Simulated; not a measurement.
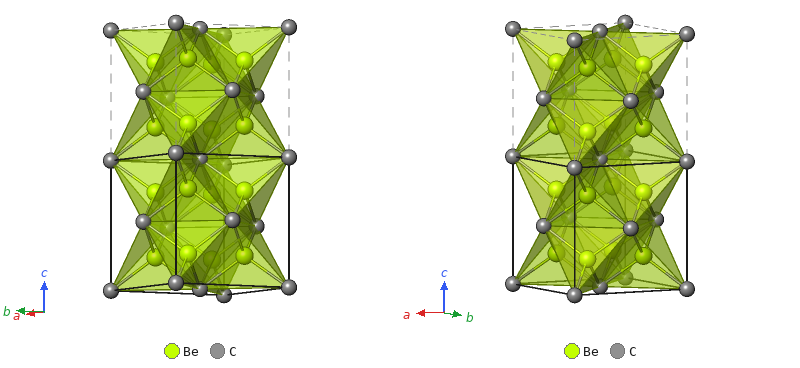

Polyhedra are drawn about Be (bonds: Be–C below 2.1 Å); other atoms are plain spheres. Two views of the same piece.

The compound is Be₂C (space group Fm-3m, No. 225), taken as a calculation's input that goes back to an entry of the Crystallography Open Database (an earlier step may have relaxed or displaced it).

Sharing among the drawn polyhedra:

| site | polyhedron | corner-sharing neighbours | edge-sharing | face-sharing | bond (Å) |
| --- | --- | --- | --- | --- | --- |
| Be | BeC4 tetrahedron | 16 | 6 | 0 | 1.87 |

They form a three-dimensional framework of corner- and edge-sharing tetrahedra.

Timing: the calculation behind this (3 atoms in its input) took 6 s (wall time) on one thread (processor not recorded). The program was a development build.
